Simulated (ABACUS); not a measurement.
**Run report: Ni, single-point calculation at one volume of an equation of state (part 2 of 2)**

The same run, continued: Ni (Fm-3m, 1 atom in the cell); Kohn-Sham DFT of a periodic cell, SOGGA, PseudoDojo NC SR 0.4.1 PBEsol standard, spin-polarised (ABACUS 3.10.1); cutoff 1333.36 eV, 10×10×10 k-mesh, fermi-dirac of 0.05 eV, collinear spins. The structure derives from a Materials Project entry. It belongs to a series of runs on one base structure; here: volume scaled by 0.94.

Geometry of the input (Å; fractional positions):
```
0.0000  1.7021  1.7021
1.7021  0.0000  1.7021
1.7021  1.7021  0.0000
Ni 0.0000  0.0000  0.0000
```

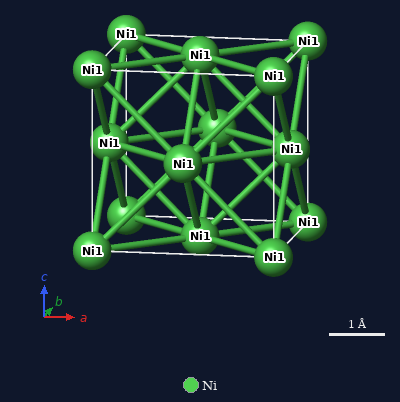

Figure 1. The structure as given in the input (ball-and-stick view of the cell 4 times as large as that of the calculation, set on its symmetry axes, seen slightly off an axis; atoms are numbered from 1 in the order of the input).

### Output, continued
```
 SETUP K-POINTS
                                    nspin = 2
                   Input type of k points = Monkhorst-Pack(Gamma)
                                   nkstot = 1000
                       right hand lattice = 1
(for reciprocal lattice: )
                             BRAVAIS TYPE = 2
                     BRAVAIS LATTICE NAME = 02. Cubic I (body-centered)
                                    ibrav = 2
                       right hand lattice = 1
(for k-lattice: )
                             BRAVAIS TYPE = 2
                     BRAVAIS LATTICE NAME = 02. Cubic I (body-centered)
                                    ibrav = 2
                       right hand lattice = 1
                        ROTATION MATRICES = 48
                               nkstot_ibz = 47
K-POINTS REDUCTION ACCORDING TO SYMMETRY
     IBZ    DIRECT_X    DIRECT_Y    DIRECT_Z  WEIGHT  ibz2bz
       1  0.00000000  0.00000000  0.00000000  0.0010       0
       2  0.10000000  0.10000000  0.10000000  0.0080       1
       3  0.20000000  0.20000000  0.20000000  0.0080       2
       4  0.30000000  0.30000000  0.30000000  0.0080       3
       5  0.40000000  0.40000000  0.40000000  0.0080       4
       6  0.50000000  0.50000000  0.50000000  0.0040       5
       7  0.10000000  0.10000000  0.00000000  0.0060      11
       8  0.20000000  0.20000000  0.10000000  0.0240      12
       9  0.30000000  0.30000000  0.20000000  0.0240      13
      10  0.40000000  0.40000000  0.30000000  0.0240      14
      11  0.50000000  0.50000000  0.40000000  0.0240      15
      12  0.50000000  0.40000000  0.40000000  0.0240      16
      13  0.40000000  0.30000000  0.30000000  0.0240      17
      14  0.30000000  0.20000000  0.20000000  0.0240      18
      15  0.10000000  0.10000000  0.20000000  0.0120      19
      16  0.20000000  0.20000000  0.00000000  0.0060      22
      17  0.30000000  0.30000000  0.10000000  0.0240      23
      18  0.40000000  0.40000000  0.20000000  0.0240      24
      19  0.50000000  0.50000000  0.30000000  0.0240      25
      20 -0.40000000  0.40000000  0.40000000  0.0240      26
      21  0.50000000  0.30000000  0.30000000  0.0240      27
      22  0.40000000  0.20000000  0.20000000  0.0120      28
      23  0.30000000  0.30000000  0.00000000  0.0060      33
      24  0.40000000  0.40000000  0.10000000  0.0240      34
      25  0.50000000  0.50000000  0.20000000  0.0240      35
      26 -0.30000000  0.40000000  0.40000000  0.0240      36
      27 -0.40000000  0.30000000  0.30000000  0.0120      37
      28  0.40000000  0.40000000  0.00000000  0.0060      44
      29  0.50000000  0.50000000  0.10000000  0.0240      45
      30 -0.20000000  0.40000000  0.40000000  0.0120      46
[... 17 further k points ...]

                               nkstot now = 47
[... K-POINTS DIRECT COORDINATES: 47 rows ...]

           k-point number in this process = 12
       minimum distributed K point number = 11
[... stars of the k points ...]
                             nks(nspin=2) = 24
                          nkstot(nspin=2) = 94

[... K-POINTS CARTESIAN COORDINATES: 24 rows ...]

[... K-POINTS DIRECT COORDINATES: 24 rows ...]

 SETUP PLANE WAVES FOR WAVE FUNCTIONS
     energy cutoff for wavefunc (unit:Ry) = 98
              fft grid for wave functions = [ 30, 30, 30 ]
                    number of plane waves = 1411
                         number of sticks = 163

 PARALLEL PW FOR WAVE FUNCTIONS
     PROC   COLUMNS(POT)             PW
        1            163           1411
 --------------- sum -------------------
        1            163           1411

 SETUP NONLOCAL PSEUDOPOTENTIALS IN PLANE WAVE BASIS
 Ni non-local projectors:
 projector 1 L=0
 projector 2 L=0
 projector 3 L=1
 projector 4 L=1
 projector 5 L=2
 projector 6 L=2
      TOTAL NUMBER OF NONLOCAL PROJECTORS = 18

 Init Non-Local PseudoPotential table :
 Init Non-Local-Pseudopotential done.

                                     npwx = 1098

 Make real space PAO into reciprocal space.
       max mesh points in Pseudopotential = 1001
     dq(describe PAO in reciprocal space) = 0.01
                                    max q = 1192

 number of pseudo atomic orbitals for Ni is 4
WARNING: norm of atomic wavefunction # 4 of atomic type Ni is 0.999949, renormalized

 -------------------------------------------
 SELF-CONSISTENT
 -------------------------------------------
                                 init_chg = atomic

 PW ALGORITHM --------------- ION=   1  ELEC=   1--------------------------------
 Notice: Threshold on eigenvalues was too large.
 hsover_error=0.18 > DRHO=0.00617
 Origin diag ethr = 0.01
 New diag ethr = 3.42778e-05
          total magnetism (Bohr mag/cell) = 0.739914
       absolute magnetism (Bohr mag/cell) = 0.765073
                        nelec for spin up = 9.36996
                      nelec for spin down = 8.63004

 Density error is 0.00639795892067
                          Error Threshold = 3.42777805794e-05
----------------------------------------------------------
     Energy           Rydberg                 eV
----------------------------------------------------------
 E_KohnSham     -335.1017396678      -4559.2930691946
 E_Harris       -335.6541613315      -4566.8091515199
 E_Fermi        1.5435052656         21.0004665054
----------------------------------------------------------

 PW ALGORITHM --------------- ION=   1  ELEC=   2--------------------------------
          total magnetism (Bohr mag/cell) = 0.688992072702
       absolute magnetism (Bohr mag/cell) = 0.77631248263
                        nelec for spin up = 9.34449603635
                      nelec for spin down = 8.65550396365

 Density error is 0.00178718377363
                          Error Threshold = 3.5544216226e-05
----------------------------------------------------------
     Energy           Rydberg                 eV
----------------------------------------------------------
 E_KohnSham     -335.1030101756      -4559.3103553400
 E_Harris       -334.8659224562      -4556.0846114300
 E_Fermi        1.5281217810         20.7911634599
----------------------------------------------------------

 PW ALGORITHM --------------- ION=   1  ELEC=   3--------------------------------
          total magnetism (Bohr mag/cell) = 0.713483732946
       absolute magnetism (Bohr mag/cell) = 0.786306924307
                        nelec for spin up = 9.35674186647
                      nelec for spin down = 8.64325813353

 Density error is 0.000277656725621
                          Error Threshold = 9.92879874241e-06
----------------------------------------------------------
     Energy           Rydberg                 eV
----------------------------------------------------------
 E_KohnSham     -335.1030141497      -4559.3104094108
 E_Harris       -335.0982249806      -4559.2452494220
 E_Fermi        1.5331497721         20.8595727875
----------------------------------------------------------

 PW ALGORITHM --------------- ION=   1  ELEC=   4--------------------------------
          total magnetism (Bohr mag/cell) = 0.72304824976
       absolute magnetism (Bohr mag/cell) = 0.794890272931
                        nelec for spin up = 9.36152412488
                      nelec for spin down = 8.63847587512

 Density error is 2.04930257064e-05
                          Error Threshold = 1.54253736456e-06
----------------------------------------------------------
     Energy           Rydberg                 eV
----------------------------------------------------------
 E_KohnSham     -335.1030496256      -4559.3108920848
 E_Harris       -335.1272479934      -4559.6401277697
 E_Fermi        1.5351779588         20.8871676835
----------------------------------------------------------

 PW ALGORITHM --------------- ION=   1  ELEC=   5--------------------------------
          total magnetism (Bohr mag/cell) = 0.718815312966
       absolute magnetism (Bohr mag/cell) = 0.792557513739
                        nelec for spin up = 9.35940765648
                      nelec for spin down = 8.64059234352

 Density error is 8.7893498685e-07
                          Error Threshold = 1.13850142813e-07
----------------------------------------------------------
     Energy           Rydberg                 eV
----------------------------------------------------------
 E_KohnSham     -335.1030524646      -4559.3109307110
 E_Harris       -335.0978326551      -4559.2399115592
 E_Fermi        1.5342087706         20.8739812020
----------------------------------------------------------

 PW ALGORITHM --------------- ION=   1  ELEC=   6--------------------------------
          total magnetism (Bohr mag/cell) = 0.718237354206
       absolute magnetism (Bohr mag/cell) = 0.791400545811
                        nelec for spin up = 9.3591186771
                      nelec for spin down = 8.6408813229

 Density error is 2.27731815271e-07
                          Error Threshold = 4.88297214917e-09
----------------------------------------------------------
     Energy           Rydberg                 eV
----------------------------------------------------------
 E_KohnSham     -335.1030527249      -4559.3109342527
 E_Harris       -335.1042149366      -4559.3267469549
 E_Fermi        1.5342073174         20.8739614294
----------------------------------------------------------

 PW ALGORITHM --------------- ION=   1  ELEC=   7--------------------------------
          total magnetism (Bohr mag/cell) = 0.718376379855
       absolute magnetism (Bohr mag/cell) = 0.791537352893
                        nelec for spin up = 9.35918818993
                      nelec for spin down = 8.64081181007

 Density error is 5.52179734683e-08
                          Error Threshold = 1.26517675151e-09
----------------------------------------------------------
     Energy           Rydberg                 eV
----------------------------------------------------------
 E_KohnSham     -335.1030527570      -4559.3109346892
 E_Harris       -335.1037504388      -4559.3204271378
 E_Fermi        1.5342101338         20.8739997493
----------------------------------------------------------

 PW ALGORITHM --------------- ION=   1  ELEC=   8--------------------------------
          total magnetism (Bohr mag/cell) = 0.718349090668
       absolute magnetism (Bohr mag/cell) = 0.791559500792
                        nelec for spin up = 9.35917454533
                      nelec for spin down = 8.64082545467

 Density error is 4.29159095955e-09
                          Error Threshold = 3.06766519268e-10
----------------------------------------------------------
     Energy           Rydberg                 eV
----------------------------------------------------------
 E_KohnSham     -335.1030527633      -4559.3109347753
 E_KS(sigma->0) -335.1025959614      -4559.3047196670
 E_Harris       -335.1028961055      -4559.3088033368
 E_band         -17.6007120075       -239.4699721592
 E_one_elec     -150.2553076462      -2044.3283387318
 E_Hartree      88.3790650257        1202.4588682623
 E_xc           -42.3084420142       -575.6358848958
 E_Ewald        -230.9174545248      -3141.7931491933
 E_entropy(-TS) -0.0009136037        -0.0124302166
 E_descf        0.0000000000         0.0000000000
 E_exx          0.0000000000         0.0000000000
 E_Fermi        1.5341895596         20.8737198221
----------------------------------------------------------

 charge density convergence is achieved
 final etot is -4559.3109348 eV
 EFERMI = 20.873719822 eV

 STATE ENERGY(eV) AND OCCUPATIONS    NSPIN == 2
SPIN UP :
 1/12 kpoint (Cartesian) = 0.0000 0.0000 0.0000 (1067 pws)
       1       -82.7219     0.00100000
       2       -43.1156     0.00100000
       3       -43.1156     0.00100000
       4       -43.1156     0.00100000
       5        10.9417     0.00100000
       6        18.0411     0.00100000
       7        18.0411     0.00100000
       8        18.0411     0.00100000
       9        19.4210     0.00100000
      10        19.4210     0.00100000
      11        45.0507        0.00000
      12        49.7953        0.00000
      13        49.7953        0.00000
      14        49.7953        0.00000

 2/12 kpoint (Cartesian) = 0.029375 0.029375 0.029375 (1085 pws)
       1       -82.7168     0.00800000
       2       -43.1460     0.00800000
       3       -43.1198     0.00800000
       4       -43.1198     0.00800000
       5        11.3595     0.00800000
       6        17.9255     0.00800000
       7        18.1361     0.00800000
       8        18.1361     0.00800000
       9        19.3821     0.00800000
      10        19.3821     0.00800000
      11        43.5879        0.00000
      12        46.7801        0.00000
      13        49.0184        0.00000
      14        49.0184        0.00000

 3/12 kpoint (Cartesian) = 0.058751 0.058751 0.058751 (1098 pws)
       1       -82.7036     0.00800000
       2       -43.2252     0.00800000
       3       -43.1310     0.00800000
       4       -43.1310     0.00800000
       5        12.5361     0.00800000
       6        17.6955     0.00800000
       7        18.2933     0.00800000
       8        18.2933     0.00800000
       9        19.3891     0.00800000
      10        19.3891     0.00800000
      11        38.6776        0.00000
      12        45.7482        0.00000
      13        48.0288        0.00000
      14        48.0288        0.00000

 4/12 kpoint (Cartesian) = 0.088126 0.088126 0.088126 (1089 pws)
       1       -82.6871     0.00800000
       2       -43.3225     0.00800000
       3       -43.1448     0.00800000
       4       -43.1448     0.00800000
       5        14.1073     0.00800000
       6        17.7639     0.00800000
       7        18.2601     0.00800000
       8        18.2601     0.00800000
       9        19.6619     0.00800000
      10        19.6619     0.00800000
      11        33.6056        0.00000
      12        44.7499        0.00000
      13        47.3984        0.00000
      14        47.3984        0.00000

 5/12 kpoint (Cartesian) = 0.11750 0.11750 0.11750 (1095 pws)
       1       -82.6738     0.00800000
       2       -43.4007     0.00800000
       3       -43.1559     0.00800000
       4       -43.1559     0.00800000
       5        15.1046     0.00800000
       6        18.1213     0.00800000
       7        18.1213     0.00800000
       8        18.9310     0.00800000
       9        20.0272     0.00800000
      10        20.0272     0.00800000
      11        29.2744    8.63138e-76
      12        43.8596        0.00000
      13        47.1318        0.00000
      14        47.1318        0.00000

 6/12 kpoint (Cartesian) = 0.14688 0.14688 0.14688 (1068 pws)
       1       -82.6687     0.00400000
       2       -43.4305     0.00400000
       3       -43.1601     0.00400000
       4       -43.1601     0.00400000
       5        15.2962     0.00400000
       6        18.0567     0.00400000
       7        18.0567     0.00400000
       8        20.1534     0.00400000
       9        20.1866     0.00400000
      10        20.1866     0.00400000
      11        27.1229    2.09984e-57
      12        43.5165        0.00000
      13        47.0955        0.00000
      14        47.0955        0.00000

[... levels at 18 further k points ...]

------------------------------------------------------------------------------------------
 TOTAL-FORCE (eV/Angstrom)
------------------------------------------------------------------------------------------
                       Ni1         0.0000000000         0.0000000000         0.0000000000
------------------------------------------------------------------------------------------

----------------------------------------------------------------
 TOTAL-STRESS (KBAR)
----------------------------------------------------------------
       111.8207973004        -0.0000000000        -0.0000000000
        -0.0000000000       111.8207973004         0.0000000000
        -0.0000000000         0.0000000000       111.8207973004
----------------------------------------------------------------
 TOTAL-PRESSURE: 111.820797 KBAR

 --------------------------------------------
 !FINAL_ETOT_IS -4559.3109347752788381 eV
 --------------------------------------------
```

### Standard output
```
ABACUS v3.10.1

               Atomic-orbital Based Ab-initio Computation at UStc

 dft_functional readin is: GGA_X_SOGGA+GGA_C_PBE
 dft_functional in pseudopot file is: PBESOL
 Please make sure this is what you need

%%%%%%%%%%%%%%%%%%%%%%%%%%%%%%%%%%%%%%%%%%%%%%%%%%%%%%%%%%%%%%%%%%%%%%%%%%%%%%%%%%%%%%%%%%%%%%%%%%%%%%%%%
 Warning: the number of valence electrons in pseudopotential > 10 for Ni: [Ar] 3d8 4s2
 Pseudopotentials with additional electrons can yield (more) accurate outcomes, but may be less efficient.
 If you're confident that your chosen pseudopotential is appropriate, you can safely ignore this warning.
%%%%%%%%%%%%%%%%%%%%%%%%%%%%%%%%%%%%%%%%%%%%%%%%%%%%%%%%%%%%%%%%%%%%%%%%%%%%%%%%%%%%%%%%%%%%%%%%%%%%%%%%%

 UNIFORM GRID DIM        : 30 * 30 * 30
 UNIFORM GRID DIM(BIG)   : 30 * 30 * 30
func,idGGA_X_SOGGA 150
func,idGGA_C_PBE 130
 ---------------------------------------------------------
 Self-consistent calculations for electrons
 ---------------------------------------------------------
 SPIN    KPOINTS         PROCESSORS  THREADS
 2       94              4           4
 ---------------------------------------------------------
 Use plane wave basis
 ---------------------------------------------------------
 ELEMENT NATOM       XC
 Ni      1
 ---------------------------------------------------------
 Initial plane wave basis and FFT box
 ---------------------------------------------------------
 -------------------------------------------
 SELF-CONSISTENT :
 -------------------------------------------
 START CHARGE      : atomic
 ITER      TMAG       AMAG        ETOT/eV          EDIFF/eV         DRHO
 DA1      7.40e-01   7.65e-01  -4.55929307e+03   0.00000000e+00   6.3980e-03
 DA2      6.89e-01   7.76e-01  -4.55931036e+03  -1.72861454e-02   1.7872e-03
 DA3      7.13e-01   7.86e-01  -4.55931041e+03  -5.40707868e-05   2.7766e-04
 DA4      7.23e-01   7.95e-01  -4.55931089e+03  -4.82674075e-04   2.0493e-05
 DA5      7.19e-01   7.93e-01  -4.55931093e+03  -3.86262192e-05   8.7893e-07
 DA6      7.18e-01   7.91e-01  -4.55931093e+03  -3.54168304e-06   2.2773e-07
 DA7      7.18e-01   7.92e-01  -4.55931093e+03  -4.36424908e-07   5.5218e-08
 DA8      7.18e-01   7.92e-01  -4.55931093e+03  -8.61213323e-08   4.2916e-09
----------------------------------------------------------------
 TOTAL-STRESS (KBAR)
----------------------------------------------------------------
       111.8207973004        -0.0000000000        -0.0000000000
        -0.0000000000       111.8207973004         0.0000000000
        -0.0000000000         0.0000000000       111.8207973004
----------------------------------------------------------------
 TOTAL-PRESSURE: 111.820797 KBAR
```

### Key numbers

- outcome: converged
- space group (tolerance 0.01 Å): Fm-3m (225)
- electrons treated: 18
- free energy: −4559.3109 eV
- Fermi energy: 20.874 eV
- gap on the k-point mesh: none (metallic)
- net moment of the cell: 0.72 μB
- integrated absolute moment: 0.79 μB
- pressure: 11.18 GPa
- largest force (length of the vector): under 0.001 eV/Å
- hardware: 4 threads of Intel Xeon (Sapphire Rapids), 16 GiB of memory available, shared host

### Notes

The cell is under a pressure of 11.2 GPa at this level, so it is not at its equilibrium volume.
